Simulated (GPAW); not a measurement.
# MnNi3 (Pm-3m) in GPAW: phonons with PBE

Aim: the phonons of MnNi3 with PBE.

Program: GPAW 26.7.0. These are calculated values, not measurements. Logs are shortened: lines on timing, memory, paths and dates and some standing lists are left out, and cuts for length are marked. The log counts tension as positive stress, the text compression.

## (1) Starting point

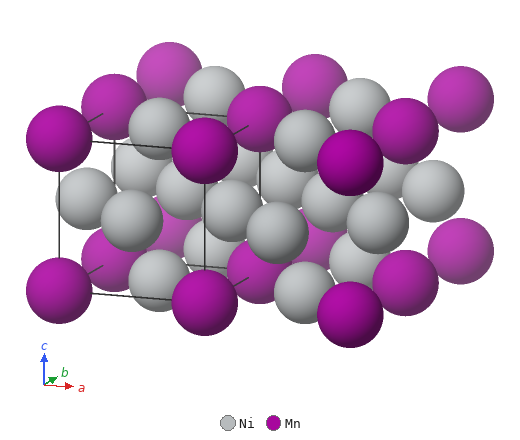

The structure, seen slightly off an axis (nickel light grey, manganese purple).

## (2) Phonons, PBE, collinear spin, ferromagnetic start

Input file run.py:

```python
import json
import numpy as np
from ase import Atoms
from ase.constraints import FixSymmetry
from ase.io import read, write
from ase.optimize import BFGS
from phonopy import Phonopy
from phonopy.structure.atoms import PhonopyAtoms
from gpaw import GPAW, PW

atoms = read('POSCAR')
atoms.set_initial_magnetic_moments([1.0, 1.0, 1.0, 4.0])

calc = GPAW(mode=PW(510),
            xc='PBE',
            kpts={'size': (5, 5, 5), 'gamma': True},
            occupations={'name': 'fermi-dirac', 'width': 0.05},
            nbands=54,
            convergence={'density': 1e-06, 'eigenstates': 1e-09},
            maxiter=150,
            txt='gpaw.txt')
atoms.calc = calc
atoms.set_constraint(FixSymmetry(atoms))
BFGS(atoms, trajectory='relax.traj', logfile='-').run(fmax=0.005, steps=40)
atoms.set_constraint()
energy = atoms.get_potential_energy()
forces = atoms.get_forces()
stress = atoms.get_stress()
calc.write('gs.gpw')
write('result.traj', atoms)
print('Cell:', atoms.cell.cellpar().round(4))
print(atoms.get_scaled_positions().round(5))

def force_constants(scale):
    unit = PhonopyAtoms(symbols=atoms.get_chemical_symbols(), cell=atoms.cell[:] * scale**(1 / 3),
                        scaled_positions=atoms.get_scaled_positions(),
                        magnetic_moments=atoms.get_initial_magnetic_moments())
    ph = Phonopy(unit, supercell_matrix=np.diag([1, 1, 1]), primitive_matrix=np.eye(3), symprec=1e-4)
    ph.generate_displacements(distance=0.02)
    forces = []
    for i, sc in enumerate(ph.supercells_with_displacements):
        a = Atoms(sc.symbols, cell=sc.cell, scaled_positions=sc.scaled_positions, pbc=True,
                  magmoms=sc.magnetic_moments)
        c = GPAW(mode=PW(510),
                 xc='PBE',
                 kpts={'size': (5, 5, 5), 'gamma': True},
                 occupations={'name': 'fermi-dirac', 'width': 0.05},
                 nbands=54,
                 convergence={'density': 1e-06, 'eigenstates': 1e-09},
                 maxiter=150,
                 txt=f'disp-{scale:.3f}-{i:02d}.txt')
        a.calc = c
        f = a.get_forces()
        forces.append(f - f.mean(axis=0))
        print(f'displacement {i}: drift', f.mean(axis=0).round(5), flush=True)
    ph.forces = forces
    ph.produce_force_constants()
    ph.symmetrize_force_constants()
    return ph

qpoints = [[0.0, 0.0, 0.0]]
results = {}
for scale in [1.0]:
    ph = force_constants(scale)
    ph.run_qpoints(qpoints)
    nu = ph.qpoints.frequencies * 33.35641  # THz to cm^-1
    results[f'{scale:.3f}'] = nu.tolist()
    for qp, f in zip(qpoints, nu):
        print(scale, np.round(qp, 4), f.round(2))
json.dump(results, open('phonons.json', 'w'))
```

Input file POSCAR:

```
MnNi3
1.0
    3.5930000000      0.0000000000      0.0000000000
    0.0000000000      3.5930000000      0.0000000000
    0.0000000000      0.0000000000      3.5930000000
Ni Mn
3 1
Direct
    0.5000000000      0.5000000000      0.0000000000
    0.5000000000      0.0000000000      0.5000000000
    0.0000000000      0.5000000000      0.5000000000
    0.0000000000      0.0000000000      0.0000000000
```

Potentials or basis: GPAW PAW data sets (gpaw-data 1.2.1), pw.

Started as:

```bash
$ OMP_NUM_THREADS=1 python run.py
```

gpaw.txt:

```text
__  _  _
 | _ |_)|_||  |
 |__||  | ||/\| - 26.7.0

Input parameters:
  mode=PW(ecut=510.0),
  convergence={'density': 1e-06, 'eigenstates': 1e-09},
  kpts=MonkhorstPack(size=(5, 5, 5), gamma=True),
  maxiter=150,
  nbands=54,
  occupations=Occupations(name='fermi-dirac', width=0.05),
  xc=XC(name='PBE')

Diagonalizing LCAO Hamiltonian
Converting LCAO to pw mode
   .--------.
  /|        |
 * |        |
 |Ni        |
 | .-Ni-----.
 |/    Ni  /
 Mn-------*

Atoms  # Å, Bohr magnetons
|   | symbol |        x |        y |        z |    initial magnetic moments |
|---|--------|----------|----------|----------|-----------------------------|
| 0 |     Ni | 1.796500 | 1.796500 | 0.000000 | ( 0.0000,  0.0000,  1.0000) |
| 1 |     Ni | 1.796500 | 0.000000 | 1.796500 | ( 0.0000,  0.0000,  1.0000) |
| 2 |     Ni | 0.000000 | 1.796500 | 1.796500 | ( 0.0000,  0.0000,  1.0000) |
| 3 |     Mn | 0.000000 | 0.000000 | 0.000000 | ( 0.0000,  0.0000,  4.0000) |

Unit cell  # Å
| periodic |        x |        y |        z |  lengths |    angles |
|----------|----------|----------|----------|----------|-----------|
|      yes | 3.593000 | 0.000000 | 0.000000 | 3.593000 | 90.000000 |
|      yes | 0.000000 | 3.593000 | 0.000000 | 3.593000 | 90.000000 |
|      yes | 0.000000 | 0.000000 | 3.593000 | 3.593000 | 90.000000 |

Number of symmetries: 48
Symmetry operations  # r_c * U_cc + t_c -> r_c
|    | kind |            matrix            |
|----|------|------------------------------|
|  0 |  E   |  1, 0, 0,  0, 1, 0,  0, 0, 1 |
|  1 |  σ   |  1, 0, 0,  0, 1, 0,  0, 0,-1 |
|  2 |  σ   |  1, 0, 0,  0, 0, 1,  0, 1, 0 |
|  3 |  C4  |  1, 0, 0,  0, 0, 1,  0,-1, 0 |
|  4 |  C4  |  1, 0, 0,  0, 0,-1,  0, 1, 0 |
|  5 |  σ   |  1, 0, 0,  0, 0,-1,  0,-1, 0 |
|  6 |  σ   |  1, 0, 0,  0,-1, 0,  0, 0, 1 |
|  7 |  C2  |  1, 0, 0,  0,-1, 0,  0, 0,-1 |
|  8 |  σ   |  0, 1, 0,  1, 0, 0,  0, 0, 1 |
|  9 |  C2  |  0, 1, 0,  1, 0, 0,  0, 0,-1 |
| 10 |  C3  |  0, 1, 0,  0, 0, 1,  1, 0, 0 |
| 11 |  S6  |  0, 1, 0,  0, 0, 1, -1, 0, 0 |
| 12 |  S6  |  0, 1, 0,  0, 0,-1,  1, 0, 0 |
| 13 |  C3  |  0, 1, 0,  0, 0,-1, -1, 0, 0 |
| 14 |  C4  |  0, 1, 0, -1, 0, 0,  0, 0, 1 |
| 15 |  S4  |  0, 1, 0, -1, 0, 0,  0, 0,-1 |
| 16 |  C3  |  0, 0, 1,  1, 0, 0,  0, 1, 0 |
| 17 |  S6  |  0, 0, 1,  1, 0, 0,  0,-1, 0 |
| 18 |  σ   |  0, 0, 1,  0, 1, 0,  1, 0, 0 |
| 19 |  C4  |  0, 0, 1,  0, 1, 0, -1, 0, 0 |
| 20 |  C2  |  0, 0, 1,  0,-1, 0,  1, 0, 0 |
| 21 |  S4  |  0, 0, 1,  0,-1, 0, -1, 0, 0 |
| 22 |  S6  |  0, 0, 1, -1, 0, 0,  0, 1, 0 |
| 23 |  C3  |  0, 0, 1, -1, 0, 0,  0,-1, 0 |
| 24 |  S6  |  0, 0,-1,  1, 0, 0,  0, 1, 0 |
| 25 |  C3  |  0, 0,-1,  1, 0, 0,  0,-1, 0 |
| 26 |  C4  |  0, 0,-1,  0, 1, 0,  1, 0, 0 |
| 27 |  σ   |  0, 0,-1,  0, 1, 0, -1, 0, 0 |
| 28 |  S4  |  0, 0,-1,  0,-1, 0,  1, 0, 0 |
| 29 |  C2  |  0, 0,-1,  0,-1, 0, -1, 0, 0 |
| 30 |  C3  |  0, 0,-1, -1, 0, 0,  0, 1, 0 |
| 31 |  S6  |  0, 0,-1, -1, 0, 0,  0,-1, 0 |
| 32 |  C4  |  0,-1, 0,  1, 0, 0,  0, 0, 1 |
| 33 |  S4  |  0,-1, 0,  1, 0, 0,  0, 0,-1 |
| 34 |  S6  |  0,-1, 0,  0, 0, 1,  1, 0, 0 |
| 35 |  C3  |  0,-1, 0,  0, 0, 1, -1, 0, 0 |
| 36 |  C3  |  0,-1, 0,  0, 0,-1,  1, 0, 0 |
| 37 |  S6  |  0,-1, 0,  0, 0,-1, -1, 0, 0 |
| 38 |  σ   |  0,-1, 0, -1, 0, 0,  0, 0, 1 |
| 39 |  C2  |  0,-1, 0, -1, 0, 0,  0, 0,-1 |
| 40 |  σ   | -1, 0, 0,  0, 1, 0,  0, 0, 1 |
| 41 |  C2  | -1, 0, 0,  0, 1, 0,  0, 0,-1 |
| 42 |  C2  | -1, 0, 0,  0, 0, 1,  0, 1, 0 |
| 43 |  S4  | -1, 0, 0,  0, 0, 1,  0,-1, 0 |
| 44 |  S4  | -1, 0, 0,  0, 0,-1,  0, 1, 0 |
| 45 |  C2  | -1, 0, 0,  0, 0,-1,  0,-1, 0 |
| 46 |  C2  | -1, 0, 0,  0,-1, 0,  0, 0, 1 |
| 47 |  i   | -1, 0, 0,  0,-1, 0,  0, 0,-1 |

BZ-sampling:
  Number of BZ points: 125
  Number of IBZ points: 10

  Monkhorst-Pack size: [5, 5, 5]
  Monkhorst-Pack shift: [0, 0, 0]

K-points  # in reciprocal-cell coordinates
|   |                                coordinates |     weight |
|---|--------------------------------------------|------------|
| 0 | (  0.00000000,   0.00000000,   0.00000000) | 0.00800000 |
| 1 | (  0.20000000,   0.00000000,   0.00000000) | 0.04800000 |
| 2 | (  0.20000000,   0.20000000,   0.00000000) | 0.09600000 |
| 3 | (  0.20000000,   0.20000000,   0.20000000) | 0.06400000 |
| 4 | (  0.40000000,   0.00000000,   0.00000000) | 0.04800000 |
| 5 | (  0.40000000,   0.20000000,   0.00000000) | 0.19200000 |
| 6 | (  0.40000000,   0.20000000,   0.20000000) | 0.19200000 |
| 7 | (  0.40000000,   0.40000000,   0.00000000) | 0.09600000 |
| 8 | (  0.40000000,   0.40000000,   0.20000000) | 0.19200000 |
| 9 | (  0.40000000,   0.40000000,   0.40000000) | 0.06400000 |

Plane wave coefficients: 1233
Cutoff: 510.0 eV

Spin-components: 2 (collinear spins)
Bands:           54
Projectors:      24
Spin-degeneracy: 1
Datatype:        complex128

Parallelization:
  kpt:    1
  domain: 1
  band:   1

Density:
  Valence electrons: 63.0
  Components: 2
  Grid points: [20 20 20]
  Charge: 0.0  # |e|

Potential:
  Grid points: [20 20 20]

species:
  Ni:
    name:    Nickel
    Z:       28.0
    valence: 16
    core:    12
    charge:  0.0  # [|e|]
    compensation charges:
      type: gauss
      rc: 0.36  # [Å]
      lmax: 2
    cutoffs:
      filter: 2.14  # [Å]
      core: 1.98  # [Å]
    projectors
    | kind |    occ | energy [eV] | rcut [Å] |
    |------|--------|-------------|----------|
    |   4s |  2.000 |      -5.642 |    1.164 |
    |   3p |  6.000 |     -71.394 |    1.207 |
    |   4p |  0.000 |      -1.226 |    1.207 |
    |   3d |  8.000 |      -8.875 |    1.138 |
    |    s |        |      21.570 |    1.164 |
    |    d |        |      18.337 |    1.138 |

    Using partial waves for Ni as LCAO basis

  Mn:
    name:    Manganese
    Z:       25.0
    valence: 15
    core:    10
    charge:  0.0  # [|e|]
    compensation charges:
      type: gauss
      rc: 0.38  # [Å]
      lmax: 2
    cutoffs:
      filter: 2.14  # [Å]
      core: 0.86  # [Å]
    projectors
    | kind |    occ | energy [eV] | rcut [Å] |
    |------|--------|-------------|----------|
    |   3s |  2.000 |     -85.859 |    1.275 |
    |   4s |  2.000 |      -5.106 |    1.275 |
    |   3p |  6.000 |     -54.597 |    1.281 |
    |   4p |  0.000 |      -1.371 |    1.281 |
    |   3d |  5.000 |      -6.771 |    1.138 |
    |    d |        |      20.441 |    1.138 |

    Using partial waves for Mn as LCAO basis

Reference energy: -155618.083415  # eV

eigensolver:
  PPCG
  Converge bands: occupied
  niter=2

density mixing:
  MSR1-Mixer
  Pratt-step length: 0.05
  Maximum mixing coefficient: 0.75
  Old densities: 10
  SVD Regularization: 0.005
  Good broyden scale: 1.0
  Trust region scale: 1.0
  Backstep threshold: 4.0
  History deletion threshold: 6.0
  Fourier metric: weight=20.0, sigma=0.015

occupation numbers:
  Fermi-Dirac:
    width: 0.0500  # eV

poisson solver:
  ecut: 4080.0  # eV

xc functional:
  name: PBE with 2 nearest neighbor stencil

convergence criteria:
- Maximum integral of absolute [dens]ity change: 1e-06 electrons / valence electron
- Maximum integral of absolute [eigenst]ate change: 1e-09 eV^2 / valence electron
- Maximum [total energy] change in last 3 cyles: 0.0005 eV / valence electron
maximum number of iterations: 150

SCF iterations
|iter     | |      energy | eigst |  dens |  magmom |
|---------|-|-------------|-------|-------|---------|
|iter:   1| |  -31.630471 | +0.50 |       |  +7.0087|
|iter:   2| |  -31.515171 | -1.45 | -1.16 |  +6.8992|
|iter:   3| |  -31.574372 | -3.13 | -1.44 |  +6.7732|
|iter:   4| |  -31.979020 | -2.09 | -1.49 |  +5.5041|
|iter:   5| |  -31.979738 | -3.06 | -2.05 |  +5.2243|
|iter:   6| |  -31.976231c| -3.99 | -2.40 |  +5.3331|
|iter:   7| |  -31.979358c| -4.07 | -2.40 |  +5.1407|
|iter:   8| |  -31.979429c| -5.33 | -2.91 |  +5.0853|
|iter:   9| |  -31.979486c| -5.86 | -3.32 |  +5.0757|
|iter:  10| |  -31.979426c| -6.42 | -3.59 |  +5.0694|
|iter:  11| |  -31.979406c| -7.20 | -4.00 |  +5.0701|
|iter:  12| |  -31.979379c| -7.17 | -4.25 |  +5.0699|
|iter:  13| |  -31.979377c| -8.85 | -4.56 |  +5.0696|
|iter:  14| |  -31.979379c| -8.76 | -5.02 |  +5.0694|
|iter:  15| |  -31.979379c| -9.25c| -5.69 |  +5.0694|
|iter:  16| |  -31.979379c|-10.43c| -6.44c|  +5.0694|

Converged in 16 steps
Energy contributions relative to reference atoms: (reference = -155618.083415)

Energy contributions:
  Kinetic:          20.405511
  Coulomb:         -14.776341
  Zero:              0.468111
  External:          0.000000
  Xc:              -38.060730
  Entropy:          -0.031860
  Spinorbit:         0.000000
  ----------------------------
  Free energy:     -31.995309
  Extrapolated:    -31.979379

dipole moment: (-15.469950, -15.469950, -15.469950)  # |e|*Ang

Total magnetic moment: (0.000000, 0.000000, 5.069404)

Local magnetic moments
|        x |        y |        z |
|----------|----------|----------|
| 0.000000 | 0.000000 | 0.636353 |  # Ni   0
| 0.000000 | 0.000000 | 0.636353 |  # Ni   1
| 0.000000 | 0.000000 | 0.636353 |  # Ni   2
| 0.000000 | 0.000000 | 3.196669 |  # Mn   3

Fermi level: 8.297
Eigenvalues  # (at kpt = [0.000, 0.000, 0.000])
| band index |      eig [eV] | occ [0-1] |      eig [eV] | occ [0-1] |
|------------|---------------|-----------|---------------|-----------|
|          0 |       -72.180 |     1.000 |       -68.596 |     1.000 |
|        ... |               |           |               |           |
|         20 |         6.035 |     1.000 |         6.981 |     1.000 |
|         21 |         6.035 |     1.000 |         6.981 |     1.000 |
|         22 |         6.035 |     1.000 |         6.981 |     1.000 |
|         23 |         7.149 |     1.000 |         7.892 |     1.000 |
|         24 |         7.149 |     1.000 |         7.892 |     1.000 |
|         25 |         7.635 |     1.000 |         8.500 |     0.017 |
|         26 |         7.794 |     1.000 |         8.786 |     0.000 |
|         27 |         7.794 |     1.000 |         8.786 |     0.000 |
|         28 |         7.794 |     1.000 |         8.786 |     0.000 |
|         29 |         8.040 |     0.994 |        10.285 |     0.000 |
|         30 |         8.040 |     0.994 |        10.285 |     0.000 |
|         31 |         8.419 |     0.080 |        10.710 |     0.000 |
|         32 |         8.419 |     0.080 |        10.710 |     0.000 |
|         33 |         8.419 |     0.080 |        10.710 |     0.000 |
|         34 |        10.610 |     0.000 |        10.803 |     0.000 |
|         35 |        10.610 |     0.000 |        10.803 |     0.000 |
|        ... |               |           |               |           |
|         53 |        34.546 |     0.000 |        34.791 |     0.000 |

No gap
No difference between direct/indirect transitions

Forces  # eV/Ang
|        x |        y |        z |
|----------|----------|----------|
| -0.00000 | -0.00000 | -0.00000 |  # Ni   0
|  0.00000 | -0.00000 |  0.00000 |  # Ni   1
| -0.00000 |  0.00000 |  0.00000 |  # Ni   2
|  0.00000 |  0.00000 |  0.00000 |  # Mn   3

Stress tensor  # eV/Ang^3
|         x |         y |        z |
|-----------|-----------|----------|
|  0.015990 | -0.000000 | 0.000000 |
| -0.000000 |  0.015990 | 0.000000 |
|  0.000000 |  0.000000 | 0.015990 |

# Writing to gs.gpw (mode='')
```

It took 4.1 min on 1 thread of Intel Xeon Platinum 8259CL at 2.50GHz (Skylake/Cascade Lake), shared host; peak memory 0.34 GiB.

Results:

```
Free energy                   : -31.9953 eV
Pressure after relaxing       : -2.6 GPa
Band gap on the k mesh        : none (metal or under the smearing width)
Net moment                    : 5.07 μB per cell
Site moments                  : Ni +0.64; Mn +3.20 μB
Highest phonon frequency at Γ : 276 cm⁻¹
```

Final structure:
```
CELL_PARAMETERS angstrom
3.59300 0.00000 0.00000
0.00000 3.59300 0.00000
0.00000 0.00000 3.59300
ATOMIC_POSITIONS crystal
Ni 0.50000 0.50000 0.00000
Ni 0.50000 0.00000 0.50000
Ni 0.00000 0.50000 0.50000
Mn 0.00000 0.00000 0.00000
```

Phonon frequencies in cm⁻¹ (negative: imaginary):
| q point | frequencies |
| --- | --- |
| (0.000, 0.000, 0.000) | 0 0 0 200 200 200 201 201 201 276 276 276 |

Caveat: the cutoff is short for stress and forces, so pressures can be off by a GPa or more; the stock nickel data set gives pressures a few GPa off other programs.
